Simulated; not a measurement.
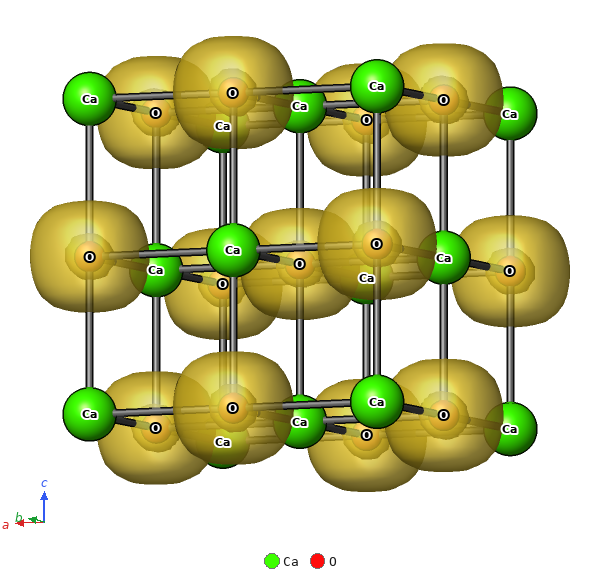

Figure. CaO. Isosurface of the electron localisation function at 0.7 (yellow), seen at an oblique angle. Core shells and regions of very low density are left out. Sticks mark near contacts.

Space group Fm-3m; a cell that goes back to a database of computed crystals (as listed there, or changed since), not necessarily the ambient phase.

Level of theory: Kohn-Sham DFT of a periodic cell, BLYP, built-in PAW.

Core electrons are frozen (PAW), and the valence fields are smoothed inside the atomic spheres.

> Describe the localisation domains.

The ELF exceeds this value in four regions wrapped around O (the valence shell of each), counted in one cell of 8 atoms. Any copies at cell faces, edges or corners count once. Profiles from the grid: Ca–O (2.44 Å): the ELF is about 0.10 at the midpoint (a closed-shell, largely ionic contact).

Time and hardware: the BLYP single point behind this (2 atoms in its input) took 0.96 s of wall time on 2 threads of Arm Neoverse V1, with a peak memory of 0.28 GiB. The host was shared, and the program was a development build.
